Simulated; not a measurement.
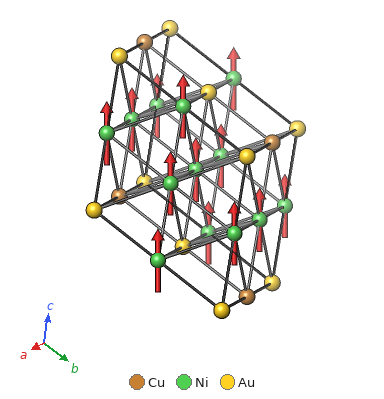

The crystal in a ball-and-stick representation, seen slightly off an axis. The box is the cell (the run's own, in a reduced setting); atoms on or close to its faces, edges and corners are drawn wherever they repeat. Arrows are the site magnetic moments above 0.25 μB; longer means larger, and red and blue are up and down (without spin-orbit coupling the axis itself is arbitrary).

This is the state reached for CuNi$_{5}$Au$_{2}$. Results below were computed with an electronic-structure code, DFT PBE, scalar-relativistic, plane waves, PAW; the settings were a 420 eV plane-wave basis, k-points about 0.18 Å⁻¹ apart, Gaussian smearing of 0.1 eV, collinear spins.

### What is the magnetic arrangement?

Ferromagnetic (within this cell). Site moments: 5 Ni +0.4 μB. The net spin moment of the whole cell is 1.8 μB.

Its origin is a structure listed in the Materials Project, with elements exchanged, so it need not be a known form of the compound. What is shown is the relaxed result from the program, DFT PBE, scalar-relativistic, plane waves, PAW.

Time and hardware: the PBE cell relaxation behind this (8 atoms in its input) took 6.8 min of wall time on one thread (processor not recorded). The program was a development build.
